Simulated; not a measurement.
**Ni$_{3}$Si: 5 runs along one coordinate**

System: Ni$_{3}$Si (4 atoms in the cell).
Method: DFT PBEsol, scalar-relativistic, plane waves, PAW, no spin polarisation.

The 5 runs differ only in the geometry, by a strain of the cell at fixed fractional positions. Against run 3, the strain is εxx = η and εyy = η. The structure derives from an entry of the Crystallography Open Database.

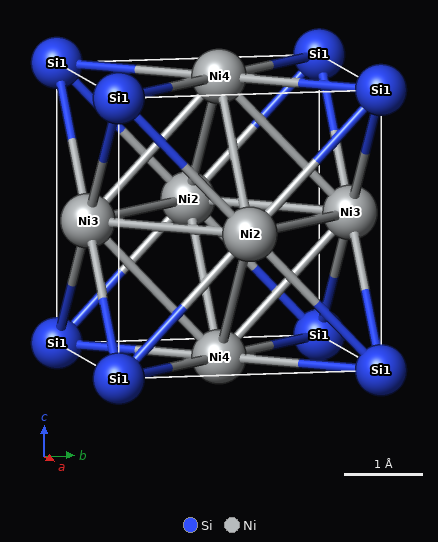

Figure 1. The structure of run 3 (ball-and-stick view of the cell of the calculation, seen slightly off an axis; atoms are numbered from 1 in the order of the input). An atom can appear more than once, as a periodic image.

**Input of run 3**
```yaml
crystal:
  lattice:
    - [3.46124576, 0.0, 0.0]
    - [0.0, 3.46124576, 0.0]
    - [0.0, 0.0, 3.634308048]
  atoms:
    - { symbol: Si, position: [0.0, 0.0, 0.0] }
    - { symbol: Ni, position: [0.0, 0.5, 0.5] }
    - { symbol: Ni, position: [0.5, 0.0, 0.5] }
    - { symbol: Ni, position: [0.5, 0.5, 0.0] }
basis:
  ecutwfc: 420
kpoints:
  mp_grid: { grid: [14, 14, 14] }
hamiltonian:
  xc: pbesol
scf:
  occupations: { method: gaussian, width: 0.15 }
output:
  forces: true
  stress: true
  eigenvalues: true
```

Command:
```bash
dft run input.yaml --threads 2 --pin off --max-ram 5120MiB --backend cpu --events-out ev --progress --plain --runs-dir out
```

Run 4 differs from it as follows:
```diff
-    - [3.46124576, 0.0, 0.0]
-    - [0.0, 3.46124576, 0.0]
+    - [3.547776904, 0.0, 0.0]
+    - [0.0, 3.547776904, 0.0]
```

**Results, with one run withheld**

| run | strain parameter η (%) | free energy per atom, from the lowest run given (meV) | pressure (GPa) |
| --- | --- | --- | --- |
| 1 | −5.0000 | 48.03 | 15.93 |
| 2 | −2.5000 | 0.00 | 1.03 |
| 3 | 0.0000 | 3.50 | −10.24 |
| 4 | 2.5000 | ? | ? |
| 5 | 5.0000 | 122.90 | −24.86 |

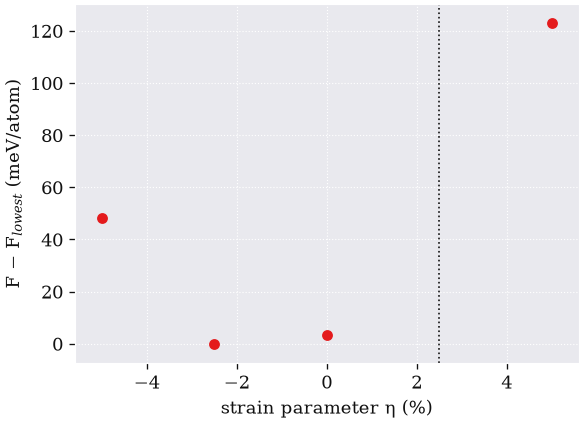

Figure 2. Free energy per atom of the runs given; the dotted line marks run 4.

Fit the runs given and predict run 4.

A quadratic polynomial in the coordinate, fitted to the 4 runs given, misses them by at most 3.07 meV per atom. With x = η + 0.6250, it reads F = −2.2659 + 3.4463 x + 3.3553 x² (meV per atom). At run 4 it gives 41.27 meV per atom, and the run itself gives 47.45. The fit has its minimum at η = −1.1386 %. The fit misses that run by 6.18 meV per atom.

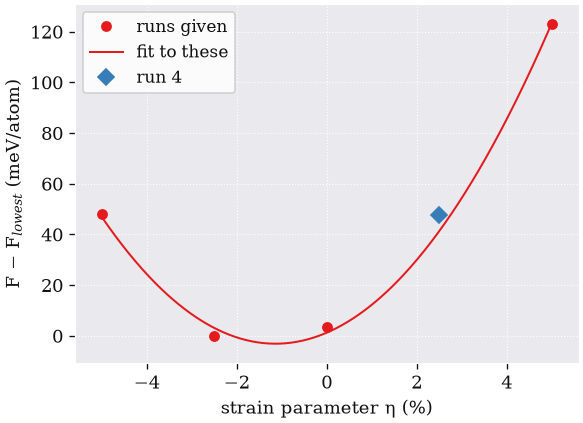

Figure 3. The fit and the withheld run.

**Output, shortened to warnings, some set-up lines, iterations and results (run 4)**
```
Basis set: ecut = 420 eV, 897 PW (Γ), exchange–correlation on 48×48×50 points (8 copies of the dense FFT grid, shifted against one another)
Symmetry: 16 space group operations
k-points: 288 of 2744
Initial density: superposition of atomic densities (neutral atoms: chi_scale 0, normalization atom), corrected by the library's trained network
[...]
SCF iter   1: F=—  HF=-18038.278258 eV  |F-HF|=—  |Δ(HF+E_count)|=         —  Δρ=1.99e-2  dr2=9.35e-2  ethr=1.77e-3  ⟨swp⟩=5.1  Hψ=35104  notcnv=0
SCF iter   2: F=—  HF=-18038.261502 eV  |F-HF|=—  |Δ(HF+E_count)|=   1.68e-2  Δρ=4.60e-3  dr2=6.40e-3  ethr=1.61e-4  ⟨swp⟩=2.4  Hψ=18997  notcnv=0  defer=97
SCF iter   3: F=—  HF=-18038.260116 eV  |F-HF|=—  |Δ(HF+E_count)|=   1.39e-3  Δρ=1.50e-3  dr2=1.20e-3  ethr=1.10e-5  ⟨swp⟩=1.7  Hψ=11988  notcnv=0  defer=97
SCF iter   4: F=—  HF=-18038.259686 eV  |F-HF|=—  |Δ(HF+E_count)|=   4.30e-4  Δρ=5.13e-4  dr2=1.68e-4  ethr=2.07e-6  ⟨swp⟩=2.0  Hψ=12694  notcnv=0  defer=97
SCF iter   5: F=—  HF=-18038.259649 eV  |F-HF|=—  |Δ(HF+E_count)|=   3.70e-5  Δρ=1.08e-4  dr2=6.86e-6  ethr=2.90e-7  ⟨swp⟩=2.0  Hψ=12362  notcnv=0  defer=97
SCF iter   6: F=—  HF=-18038.259637 eV  |F-HF|=—  |Δ(HF+E_count)|=   1.24e-5  Δρ=4.49e-5  dr2=5.44e-7  ethr=1.18e-8  ⟨swp⟩=2.0  Hψ=15126  notcnv=0  defer=97
SCF iter   7: F=-18038.259637 eV  HF=-18038.259637 eV  |F-HF|=6.69e-8  |Δ(HF+E_count)|=   7.23e-8  Δρ=1.51e-5  dr2=7.89e-8  ethr=1.72e-10  ⟨swp⟩=7.9  Hψ=44574  notcnv=0
SCF 1 converged in 7 iterations: F = -18038.259637 eV  dr2 = 7.89e-8
SCF converged after 7 iterations
Free energy (F): -18038.259637 eV
Harris-Foulkes:  -18038.259637 eV  (|F-HF|=6.69e-8)
Internal energy: -18038.236918 eV  (E = F + TS)
E sigma→0 (E₀):  -18038.248278 eV
Entropy (-TS):   -0.022719 eV (-5.680 meV/atom)
Fermi energy:    16.120369 eV
--- Per-component energies (eV) ---
  E_band       = -912.455470
  E_kinetic    = 891.412037
  E_local      = -11897.682456  (includes V_loc(G=0)·N_el)
  E_nonlocal   = 1936.260977
  E_hartree    = 5056.592599
  E_xc         = -309.043045
  E_vxc        = -376.119144  (∫ρ·V_xc dr)
  E_paw        = -5286.974776  (= ΣΔE_a)
  E_vpaw       = -1579.522035  (= ΣTr[D̂ρ^β])
  E_aug_tail   = 0.001407  (compensation charges beyond the density's cutoff)
  E_ewald      = -8429.427088
  E_core_change = 0.623427  (= ΣΔE_core)
  E_smearing   = -0.022719  (= −TS)
  E_closure    = 0.000000  (closes the sum)
  Σ components = -18038.259637   (vs F -18038.259637, Δ=0.00e0)
--- Forces (eV/Å), atoms counted from 1 ---
  atom   1  Si    -0.00000000     0.00000000     0.00000000
  atom   2  Ni     0.00000000     0.00000000     0.00000000
  atom   3  Ni    -0.00000000     0.00000000     0.00000000
  atom   4  Ni     0.00000000    -0.00000000     0.00000000
  max |Σ_I F_I| component: 9.11e-29 eV/Å
--- Stress (GPa, compression-positive) ---
      -17.527158       0.000000       0.000000
        0.000000     -17.527158       0.000000
        0.000000       0.000000     -20.955097
  P = ⅓ Tr σ = -18.6698 GPa (-186.698 kbar)
```

Notes: The run has no spin polarisation, so a magnetic state may lie lower.

Timing: 5 timed runs behind this (PBEsol single point; inputs of 4 atoms) took 3.4 to 7.1 s of wall time each (median 6.9 s), on 2 threads of Intel Xeon Platinum 8488C (Sapphire Rapids). The hosts were shared with other jobs. The program was a development build.
